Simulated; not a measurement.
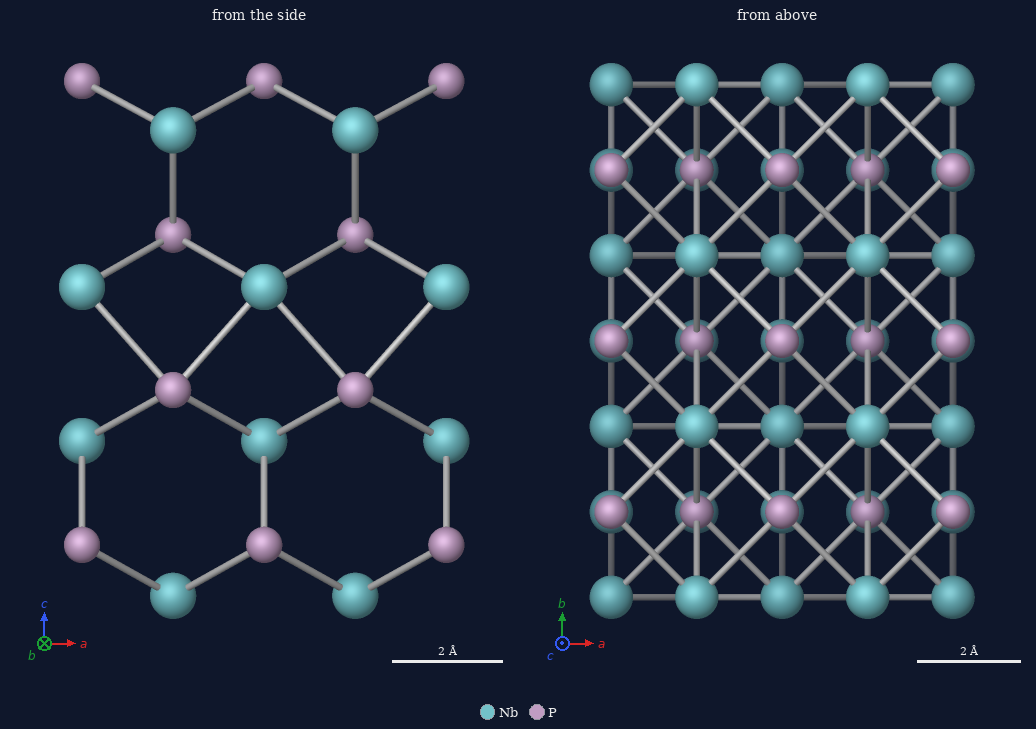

A ball-and-stick picture of a periodic slab, seen from the side and from above. The surface normal points up in side views; the vacuum is left out. 2×3 cells are drawn in the plane, with atoms at the edges repeated.

The cell holds 4 Nb, 4 P. The slab was cut from bulk NbP (I4_1md).

What is exposed at the top and at the bottom?

Answer. The top face ends in P, the bottom face in Nb. The faces differ, so the slab can carry a dipole.

What is the slab's thickness, atom centre to atom centre?

Answer. About 9 Å from the lowest to the highest atom.

Name the atomic layers in order from the top face down.

Answer. Eight planes: P / Nb / P / Nb / P / Nb / P / Nb.

What is the orientation of the surface?

Answer. (0 0 1).

Theory: DFT PBEsol, scalar-relativistic, plane waves, PAW. Numerical settings: a 420 eV plane-wave basis, a 9×9×1 grid in reciprocal space, Gaussian smearing of 0.1 eV, no spin polarisation.

How large is the work function at the top and at the bottom?

Answer. 5.46 eV at the top and 4.26 eV at the bottom.

Starting structure: a structure based on an entry of the Materials Project, from which, or from its relaxed cell, a slab was cut. The atoms were relaxed in a fixed cell with DFT PBEsol, scalar-relativistic, plane waves, PAW, but for four held in place.

Some atoms or directions were held in place while the rest relaxed, and force components of up to 0.9 eV/Å remain.

Time and hardware: a run of the PBEsol relaxation behind this (8 atoms in its input) took 73 s of wall time on 2 threads of Intel Xeon at 2.7 GHz, with a peak memory of 0.67 GiB. Command: `dft run input.yaml --threads 2 --pin off --max-ram 5120MiB --backend cpu --events-out ev --progress --plain --runs-dir out`. The host was shared with other jobs. The program was a development build.
